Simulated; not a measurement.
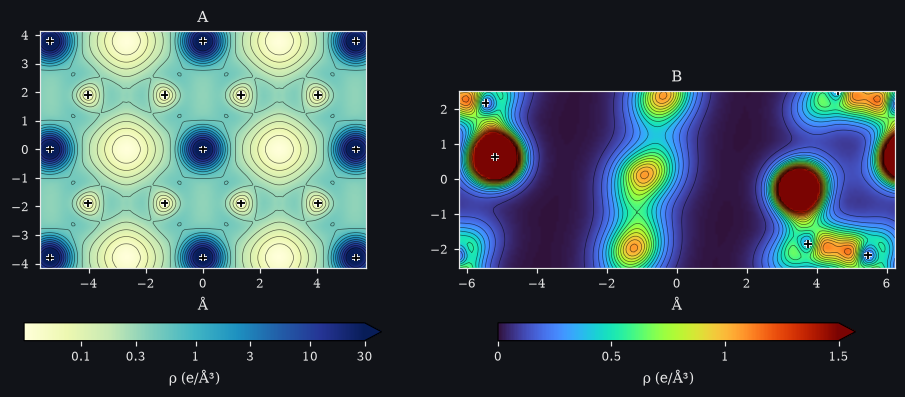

The valence pseudo-density of 2 systems, each on a plane through atoms (crosses mark nuclei in the plane).

Theory: DFT PBE, scalar-relativistic, plane waves, PAW.

System 1: B2O, the (111) plane of the conventional cell. Space group P-3m1.

```yaml
crystal:
  lattice:
    - [2.56456, 0.00000, 0.00000]
    - [-1.28228, 2.22098, 0.00000]
    - [0.00000, 0.00000, 11.48325]
  atoms:
    - { symbol: B, position: [0.00000, 0.00000, 0.42395] }
    - { symbol: B, position: [0.00000, 0.00000, 0.57605] }
    - { symbol: B, position: [0.66667, 0.33333, 0.02305] }
    - { symbol: B, position: [0.33333, 0.66667, 0.97695] }
    - { symbol: O, position: [0.66667, 0.33333, 0.37564] }
    - { symbol: O, position: [0.33333, 0.66667, 0.62436] }
```

System 2: CoSi2, the (101) plane of the conventional cell. Space group Fm-3m; computed without spin polarisation.

```
CELL_PARAMETERS angstrom
5.35988 0.00000 0.00000
0.00000 5.35988 0.00000
0.00000 0.00000 5.35988
ATOMIC_POSITIONS crystal
Co 0.00000 0.00000 0.00000
Co 0.50000 0.50000 0.00000
Co 0.50000 0.00000 0.50000
Co 0.00000 0.50000 0.50000
Si 0.25000 0.25000 0.25000
Si 0.75000 0.75000 0.25000
Si 0.75000 0.25000 0.75000
Si 0.25000 0.75000 0.75000
Si 0.75000 0.25000 0.25000
Si 0.25000 0.75000 0.25000
Si 0.25000 0.25000 0.75000
Si 0.75000 0.75000 0.75000
```

### Match each panel to its system.

Panel A is system 2, CoSi2: the plane holds Co and Si. Co–Si (2.32 Å): ρ at the midpoint is about 0.49 e/Å³. Panel B is system 1, B2O: the plane holds B and O. B–O (1.58 Å): ρ is about 1.3 e/Å³ halfway.

Cost: of two timed runs behind this (PBE cell relaxation; inputs of 3 to 6 atoms), the shorter took 20 s of wall time and the longer 21 s, on one thread of Arm Neoverse V1 or Intel Xeon Platinum 8488C (Sapphire Rapids). Launch command of the longer: `dft run input.yaml --threads 1 --pin off --max-ram 3072MiB --backend cpu --events-out ev --progress --plain --runs-dir out`. The hosts were shared, so the times are rough. The program was a development build.
